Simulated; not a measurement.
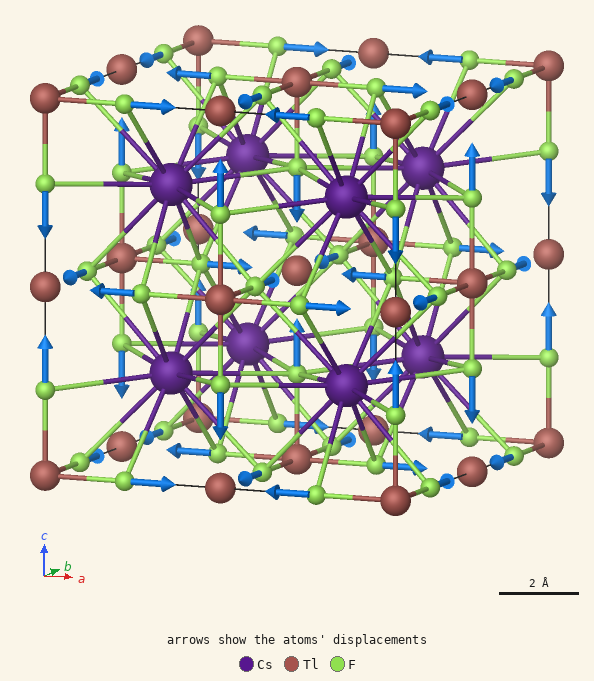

One vibrational mode of solid CsTlF3 at the zone centre. The blue arrows give the relative displacements of the atoms. Style: ball-and-stick. Shown: the conventional cell (4 times the calculation's cell), slightly off an axis. Lengths and directions refer to the drawn axes.

Computed with DFT PBE, scalar-relativistic, plane waves, PAW. (plane-wave cutoff 420 eV; k-point mesh 6 × 6 × 6; occupations gaussian; smearing width 0.05 eV; no spin polarisation)

Frequencies are those without the non-analytic (LO–TO) term.

Describe the mode and give its frequency.

This is the A₁g mode at 398 cm⁻¹, the highest optical level (1 lower level is imaginary, so the structure is unstable), Raman-active by symmetry. The Cs and Tl (4b) and Tl (4a) atoms stay at rest; atoms of one kind move against one another, with no net shift of their sublattice; it stretches short F–Tl bonds (2.21 Å).

Cost: the PBE phonon run behind this took 88 s on 2 threads of Intel Xeon Platinum 8375C (Ice Lake), with a peak memory of 0.99 GiB. The host was shared, and the program was a development build.
